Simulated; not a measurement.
Run report: MoS$_{2}$, single-point calculation

MoS$_{2}$ (R3m, 3 atoms in the cell), computed with DFT PBE+D3(BJ), scalar-relativistic, plane waves, PAW, spin-polarised.

The structure derives from an entry of the Crystallography Open Database. Figures and captions count atoms from 1; the log counts them from 0 in places.

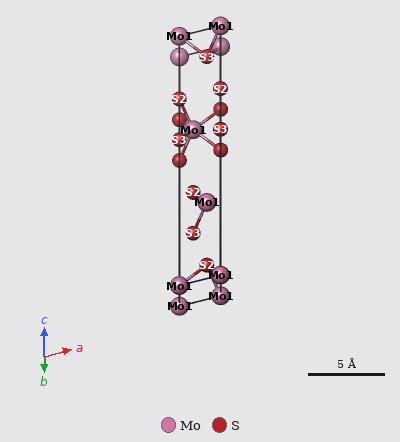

Figure 1. The structure (ball-and-stick view of the cell 3 times as large as that of the calculation, set on its symmetry axes, seen at an oblique angle; atoms are numbered from 1 in the order of the input). An atom can appear more than once, as a periodic image. Near neighbours in the periodic cell (some may lie outside the picture): Mo has 6 S at 2.36 Å; S has 3 Mo at 2.36 Å.

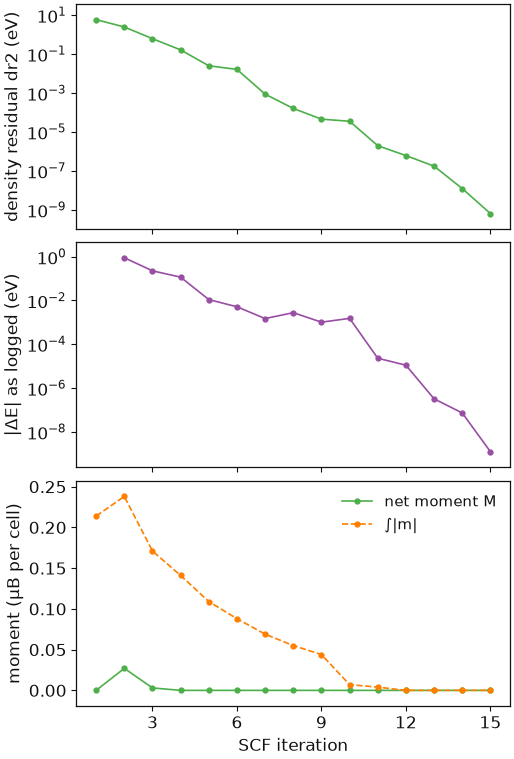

Figure 2. Convergence of the self-consistent field: density residual dr2, size of the energy change and magnetic moment against the SCF iteration. The residual falls at every step. The net moment stays at 0.0 μB per cell, and ∫|m| falls to zero.

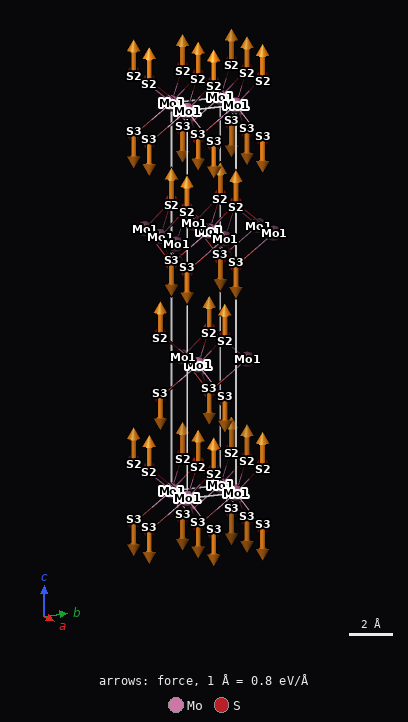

Figure 3. Forces on the atoms as orange arrows (ball-and-stick view of the cell 3 times as large as that of the calculation, set on its symmetry axes, seen slightly off an axis; neighbours outside the cell are drawn fainter; atoms are numbered from 1 in the order of the input); the smallest are left out. The largest act on S2, S3 (1.30 eV/Å). The geometry is not a stationary point of this energy.

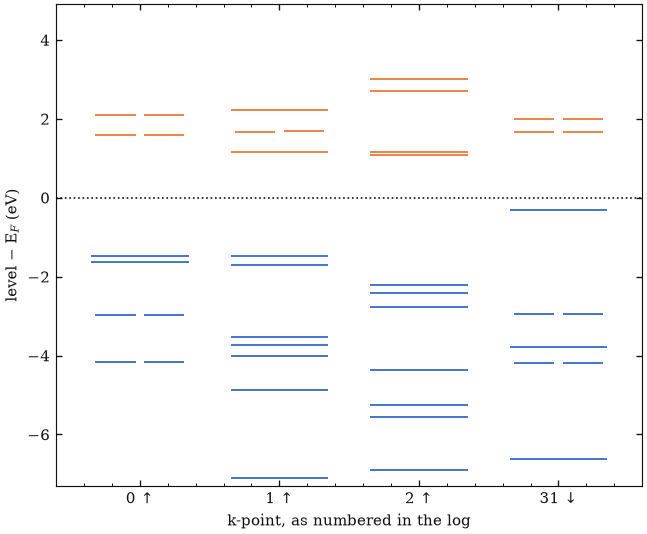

Figure 4. Kohn–Sham levels near the Fermi level (dotted) at the few k-points that the log prints; levels within 0.02 eV of each other stand side by side. Among these points the highest filled and lowest empty levels are 1.40 eV apart; the gap on the full mesh, 0.64 eV, has an edge at a point that isn't printed.

The input and output of the run follow.

Input file:
```yaml
crystal:
  lattice:
    - [1.5815003568, 0.9130796567, 6.12333]
    - [-1.5815003568, 0.9130796567, 6.12333]
    - [0.0, -1.8261593134, 6.12333]
  atoms:
    - { symbol: Mo, position: [0.0, 0.0, 0.0], spin: 1.0 }
    - { symbol: S, position: [0.7484, 0.7484, 0.7484] }
    - { symbol: S, position: [0.5849, 0.5849, 0.5849] }
basis:
  ecutwfc: 420
kpoints:
  mp_grid: { grid: [6, 6, 6] }
hamiltonian:
  xc: pbe
  dispersion: d3bj
scf:
  occupations: { method: gaussian, width: 0.1 }
  lower_state_search: "off"
output:
  forces: true
  stress: true
  eigenvalues: true
  populations: true
magnetization:
  spin_polarized: true
```

Command:
```bash
dft run input.yaml --threads 8 --pin off --max-ram 20480MiB --backend cpu --events-out ev --progress --plain --runs-dir out
```

What the program printed:
```
basis.fft_grid_basis auto: the FFT boxes are laid along the combinations [[1, 0, -1], [0, 1, -1], [0, 0, 1]] of the cell's own vectors, 3.163, 3.163 and 6.390 Å long. The dense box has 24×24×45 points. Along the cell's own vectors, as sized, it would have 45×45×45, 3.52 times as many. Of the 6 symmetry operations that the crystal satisfies within crystal.symmetry.tolerance (time reversal apart; of a slab, those that keep its plane) the dense box along the cell's own vectors carries 6, and the one as laid loses 4 of those. basis.fft_grid_basis: typed keeps the cell's own vectors: state it where this run's energies or levels are differenced outside the engine with another run's, or held beside a run that keeps those vectors.
Engine: dft, aarch64-unknown-linux-gnu
Pseudopotentials: kind: paw
Pseudopotential: Mo, paw, valence charge 14, recommended cutoff 420 eV (normal), Mo.paw
Pseudopotential: S, paw, valence charge 6, recommended cutoff 420 eV (normal), S.paw
Functional definition: PBE
  parameter kappa = 0.804
  parameter beta = 0.06672455060314922
  exchange = pbe_x(kappa = kappa, mu = beta*pi^2/3)
  correlation = pbe_c(beta = beta)
Crystal: 3 atoms, lattice volume = 53.054 Å³
Basis set: ecut = 420 eV, 1011 PW (Γ), FFT grids on a1−a3, a2−a3, a3, exchange–correlation on 48×48×90 points (8 copies of the dense FFT grid, shifted against one another)
Bands: 18, of which v1, the nominal top of the filled ones, is band 13 counted from 1 (12 counted from 0)
Symmetry: 6 space group operations
Space group: R3m (ITA 160), of the structure as read, at distance tolerance 3.8e-5 Å
Magnetic group: BNS 160.65 (UNI 1295), of the structure as read, at distance tolerance 3.8e-5 Å
k-points: 32 of 216 (time reversal used)
Non-local potential: Mo, projectors of the file, l = 0: 3, l = 1: 2, l = 2: 2, l = 3: 1
Non-local potential: S, projectors of the file, l = 0: 2, l = 1: 2, l = 2: 2
PAW form: soft (Blöchl's): semilocal exchange-correlation on the pseudo side does not see the compensation charge
PAW one-centre angular grid: Mo, 590 points (default); XC on 64 Gauss nodes
PAW one-centre angular grid: S, 110 points (default); XC on 64 Gauss nodes
Initial density: superposition of atomic densities (chi_scale 0.1, normalization cell)
Starting moments: Σ|m| = 1 μB on 1 of 3 sites
Initial wavefunctions: pseudopotential atomic-orbital guess
Functional: x = pbe(κ = 0.804, μ = 0.2195149727645171), c = pbe(β = 0.06672455060314922)
SCF iter   1: F=—  HF=-6765.203508 eV  |F-HF|=—  |Δ(HF+E_count)|=         —  Δρ=6.57e-2 (↑6.57e-2 ↓3.21e-2)  dr2=5.92e0  dr2_m=3.74e-1  M=0.000 μB ∫|m|=0.214 μB  β_m=0.30  ethr=3.10e-3  ⟨swp⟩=5.7  Hψ=6422  notcnv=0
preconditioner: auto → none  [insulator: Δε(μ)=0.427 eV  Ē_g=9.916 eV  σ=0.100 eV  W_gap=1.00  n_scr=16 (ndim 8)  ℏωp=21.6 eV  f_vac=0.003  D(μ)=0.00/eV (n_scr^D=0)  ε∞_Penn≈5.8]
SCF iter   2: F=—  HF=-6764.307550 eV  |F-HF|=—  |Δ(HF+E_count)|=   8.96e-1  Δρ=3.37e-2 (↑1.88e-2 ↓3.37e-2)  dr2=2.47e0  dr2_m=1.69e-1  M=0.027 μB ∫|m|=0.238 μB  β_m=0.30  ethr=3.10e-3  ⟨swp⟩=3.0  Hψ=3006  notcnv=0  defer=60
preconditioner: auto → Kerker (q_TF=auto, 2.423 Å⁻¹)  [metal: Δε(μ)=0.074 eV  Ē_g=9.154 eV  σ=0.100 eV  W_gap=0.40  n_scr=16 (ndim 8)  ℏωp=21.6 eV  f_vac=0.007  D(μ)=0.31/eV (n_scr^D=0)]
spin=Collinear: Kerker preconditioning applied to the charge; magnetization (m = ρ↑ − ρ↓) channel mixes plain (no charge-response kernel on spin).
SCF iter   3: F=—  HF=-6764.081868 eV  |F-HF|=—  |Δ(HF+E_count)|=   2.26e-1  Δρ=2.10e-2 (↑2.10e-2 ↓1.85e-2)  dr2=6.19e-1  dr2_m=9.95e-2  M=0.003 μB ∫|m|=0.171 μB  β_m=0.30  ethr=3.10e-3  ⟨swp⟩=2.2  Hψ=1898  notcnv=0  defer=58
SCF iter   4: F=—  HF=-6763.966151 eV  |F-HF|=—  |Δ(HF+E_count)|=   1.16e-1  Δρ=1.53e-2 (↑7.89e-3 ↓1.53e-2)  dr2=1.64e-1  dr2_m=5.23e-2  M=0.000 μB ∫|m|=0.141 μB  β_m=0.30  ethr=2.38e-3  ⟨swp⟩=2.0  Hψ=1872  notcnv=0  defer=60
SCF iter   5: F=—  HF=-6763.955167 eV  |F-HF|=—  |Δ(HF+E_count)|=   1.10e-2  Δρ=9.02e-3 (↑9.02e-3 ↓7.38e-3)  dr2=2.51e-2  dr2_m=2.91e-2  M=0.000 μB ∫|m|=0.109 μB  β_m=0.30  ethr=6.32e-4  ⟨swp⟩=2.4  Hψ=1802  notcnv=0  defer=60
SCF iter   6: F=—  HF=-6763.960320 eV  |F-HF|=—  |Δ(HF+E_count)|=   5.15e-3  Δρ=7.24e-3 (↑4.46e-3 ↓7.24e-3)  dr2=1.63e-2  dr2_m=1.59e-2  M=0.000 μB ∫|m|=0.088 μB  β_m=0.30  ethr=9.66e-5  ⟨swp⟩=2.3  Hψ=2065  notcnv=0  defer=60
SCF iter   7: F=—  HF=-6763.961807 eV  |F-HF|=—  |Δ(HF+E_count)|=   1.49e-3  Δρ=4.46e-3 (↑4.46e-3 ↓4.23e-3)  dr2=8.75e-4  dr2_m=8.92e-3  M=0.000 μB ∫|m|=0.069 μB  β_m=0.30  ethr=6.27e-5  ⟨swp⟩=1.9  Hψ=1300  notcnv=0  defer=60
SCF iter   8: F=—  HF=-6763.964576 eV  |F-HF|=—  |Δ(HF+E_count)|=   2.77e-3  Δρ=3.35e-3 (↑3.04e-3 ↓3.35e-3)  dr2=1.61e-4  dr2_m=4.96e-3  M=0.000 μB ∫|m|=0.055 μB  β_m=0.30  ethr=3.37e-6  ⟨swp⟩=2.0  Hψ=1676  notcnv=0  defer=60
Mixer restart at iter 8: flushing history
spin-set hold released at iteration 8 (site moments contracting): the magnetisation degrees of freedom join the quasi-Newton model from the next iteration; the mixer history was flushed
SCF iter   9: F=—  HF=-6763.965598 eV  |F-HF|=—  |Δ(HF+E_count)|=   1.02e-3  Δρ=2.47e-3 (↑2.34e-3 ↓2.47e-3)  dr2=4.53e-5  dr2_m=2.81e-3  M=0.000 μB ∫|m|=0.044 μB  β_m=0.65  ethr=6.21e-7  ⟨swp⟩=1.8  Hψ=1367  notcnv=0  defer=60
SCF iter  10: F=—  HF=-6763.967121 eV  |F-HF|=—  |Δ(HF+E_count)|=   1.52e-3  Δρ=2.91e-4 (↑1.53e-4 ↓2.91e-4)  dr2=3.53e-5  dr2_m=2.25e-5  M=0.000 μB ∫|m|=0.007 μB  β_m=0.67  ethr=1.74e-7  ⟨swp⟩=3.1  Hψ=2298  notcnv=0  defer=60
SCF iter  11: F=—  HF=-6763.967144 eV  |F-HF|=—  |Δ(HF+E_count)|=   2.30e-5  Δρ=1.15e-4 (↑1.15e-4 ↓1.04e-4)  dr2=1.96e-6  dr2_m=5.59e-6  M=0.000 μB ∫|m|=0.004 μB  β_m=0.84  ethr=1.36e-7  ⟨swp⟩=2.0  Hψ=1765  notcnv=0  defer=60
SCF iter  12: F=—  HF=-6763.967155 eV  |F-HF|=—  |Δ(HF+E_count)|=   1.10e-5  Δρ=1.57e-5 (↑1.24e-5 ↓1.57e-5)  dr2=6.10e-7  dr2_m=5.43e-8  M=0.000 μB ∫|m|=0.000 μB  β_m=0.92  ethr=7.53e-9  ⟨swp⟩=2.4  Hψ=2172  notcnv=0  defer=60
SCF iter  13: F=—  HF=-6763.967156 eV  |F-HF|=—  |Δ(HF+E_count)|=   3.21e-7  Δρ=4.89e-6 (↑4.89e-6 ↓4.47e-6)  dr2=1.74e-7  dr2_m=1.03e-9  M=-0.000 μB ∫|m|=0.000 μB  β_m=0.96  ethr=2.35e-9  ⟨swp⟩=2.1  Hψ=1575  notcnv=0  defer=60
iter 14 did not close the SCF: its close was put off for a magnetic moment that had not settled (scf_convergence_deferred on its scf_iter line)
SCF iter  14: F=-6763.967156 eV  HF=-6763.967156 eV  |F-HF|=5.96e-9  |Δ(HF+E_count)|=   7.26e-8  Δρ=1.46e-6 (↑1.46e-6 ↓1.16e-6)  dr2=1.23e-8  dr2_m=3.05e-10  M=-0.000 μB ∫|m|=0.000 μB  β_m=0.98  ethr=3.85e-10  ⟨swp⟩=9.9  Hψ=5037  notcnv=0
SCF iter  15: F=-6763.967156 eV  HF=-6763.967156 eV  |F-HF|=2.32e-10  |Δ(HF+E_count)|=   1.24e-9  Δρ=4.03e-7 (↑3.35e-7 ↓4.03e-7)  dr2=6.41e-10  dr2_m=1.94e-11  M=-0.000 μB ∫|m|=0.000 μB  ethr=4.73e-11  ⟨swp⟩=1.8  Hψ=3260  notcnv=0
WARN: the starting moments were not kept: the SCF closed with an absolute magnetisation of 4.3e-6 μB, where they sum to 1 μB in size (1 site). That is at most 0.1 of that sum. Measured as dr2_m measures the in/out step, that magnetisation stands 2.1e-12 eV from none, at or under the dr2_threshold of 1.0e-7 eV: it is no larger than a step whose dr2_m would equal this threshold. The system may hold no moment; this SCF shows only that its start led to no more than that. To try another start: raise the starting moments (crystal.atoms[].spin, magnetization.per_species, magnetization.initial_magnetization, or on a non-collinear deck that types none of these the spinor_matrix: blocks that start its atoms; where the total moment is fixed, keep their sum and leave initial_magnetization as it is; typed ones take the place of any that the run laid by itself, positive ones on a crystal's lanthanoids without a Hubbard term where scf.initial_density.shell_occupations: [] is typed) or, if the notice of its spin-set hold's release reads "site moments contracting" or "site moments show no strong build", lengthen the hold (scf.mixing.spin_hold: { on: { confirm: 4 } }). Each may lead to a state that holds a moment. A second SCF, from the converged charge density, with the starting moments and any scf.initial_density.shell_occupations laid on it anew, would have followed, and was not run: the deck does not ask for one (magnetization.retry_lost_moments is false, the default). To let it run, set magnetization.retry_lost_moments: true and run the deck again, where that key's refused combinations let it; where memory then withholds it, that run's warning says so.
SCF 1 converged in 15 iterations: F = -6763.967156 eV  dr2 = 6.41e-10
  greatest PAW one-centre occupation: 0.998 electrons in one spin orbital (limit 2), on the Mo atom at site 0 (counted from 0), in its partial waves of l = 0
SCF converged after 15 iterations
Magnetization: -0.0000 μB (13.0000 up, 13.0000 down)
Absolute magnetization: 0.0000 μB (∫|ρ↑−ρ↓|, with the PAW one-centre terms)
Spin contamination: 0.0000 ħ² per cell (⟨S²⟩ above its minimum at these occupations)
Per-site moments (μB) at R_I (Å): [(5.491632710497233e-7, 0.9752098020362587), (2.0076533341750487e-7, 0.9752098020362587), (2.0528414239103304e-7, 0.9753702367974847)]
Free energy (F): -6763.967156 eV
Harris-Foulkes:  -6763.967156 eV  (|F-HF|=2.32e-10)
Internal energy: -6763.967156 eV  (E = F + TS)
E sigma→0 (E₀):  -6763.967156 eV
Entropy (-TS):   -0.000000 eV (-0.000 meV/atom)
Fermi energy:    11.564618 eV
--- Per-component energies (eV) ---
  E_band       = -154.823145
  E_kinetic    = 660.144468
  E_local      = -2029.178243  (includes V_loc(G=0)·N_el)
  E_nonlocal   = 199.520022
  E_hartree    = 787.663764
  E_xc         = -379.930575
  E_vxc        = -406.913464  (∫ρ·V_xc dr)
  E_paw        = -4401.846015  (= ΣΔE_a)
  E_vpaw       = -153.722366  (= ΣTr[D̂ρ^β])
  E_aug_tail   = 0.000036  (compensation charges beyond the density's cutoff)
  E_ewald      = -1599.057027
  E_disp       = -1.283586  (pairwise vdW)
  E_smearing   = -0.000000  (= −TS)
  E_closure    = -0.000000  (closes the sum)
  Σ components = -6763.967156   (vs F -6763.967156, Δ=0.00e0)
--- Forces (eV/Å), atoms counted from 1 ---
  atom   1  Mo     0.00000000     0.00000000    -0.00174610
  atom   2  S      0.00000000     0.00000000     1.30237671
  atom   3  S     -0.00000000    -0.00000000    -1.30063008
  max |Σ_I F_I| component: 5.21e-7 eV/Å
--- Stress (GPa, compression-positive) ---
        2.916640       0.000000      -0.000000
        0.000000       2.916640      -0.000000
       -0.000000      -0.000000      10.045044
  P = ⅓ Tr σ = 5.2928 GPa (52.928 kbar)
--- Band table (eV; the first three rows and the last of 64) ---
  k-point 0 ↑: bands = ["-50.4453", "-24.6211", "-24.4010", "-24.4010", "-4.1193", "-2.2784", "4.0309", "7.3950", "7.3950", "8.5963", "8.5963", "9.9295", "10.0917", "13.1553", "13.1553", "13.6724", "13.6724", "16.5198"]
  k-point 1 ↑: bands = ["-50.4348", "-24.5997", "-24.5073", "-24.4250", "-3.6994", "-2.1694", "4.4633", "6.6847", "7.5585", "7.8350", "8.0292", "9.8593", "10.0819", "12.7213", "13.2353", "13.2527", "13.8014", "18.1044"]
  k-point 2 ↑: bands = ["-50.4137", "-24.7145", "-24.5566", "-24.4725", "-2.7251", "-1.9199", "4.6526", "6.0194", "6.3056", "7.2068", "8.7964", "9.1393", "9.3430", "12.6584", "12.7296", "14.2607", "14.5791", "18.1419"]
  k-point 31 ↓: bands = ["-50.4453", "-24.6212", "-24.4010", "-24.4010", "-3.9081", "-2.6587", "4.9473", "7.3827", "7.3827", "7.7703", "8.6203", "8.6203", "11.2614", "13.2382", "13.2382", "13.5520", "13.5520", "16.5582"]
--- Löwdin populations: 3 sites ---
  site symbol       q [e]    m [muB]
     0     Mo     13.7115     0.0000
     1      S      6.0389    -0.0000
     2      S      6.0421    -0.0000
  spilling = 0.007980 (of n_electrons = 26.000000)
```

Summary:

```csv
quantity,value
outcome,converged
space group (tolerance 0.01 Å),R3m (160)
electrons treated,26
free energy,−6763.9672 eV
Fermi energy,11.565 eV
gap on the k-point mesh,0.64 eV
net moment of the cell,0.00 μB
integrated absolute moment,0.00 μB
pressure,5.29 GPa
largest force (length of the vector),1.302 eV/Å
hardware,"8 threads of Arm Neoverse V2, 24 GiB of memory available, shared host"
wall time,2.1 s (CPU time 11 s)
peak memory,0.41 GiB
```

Notes:

The program warns: starting moments were lost or changed.
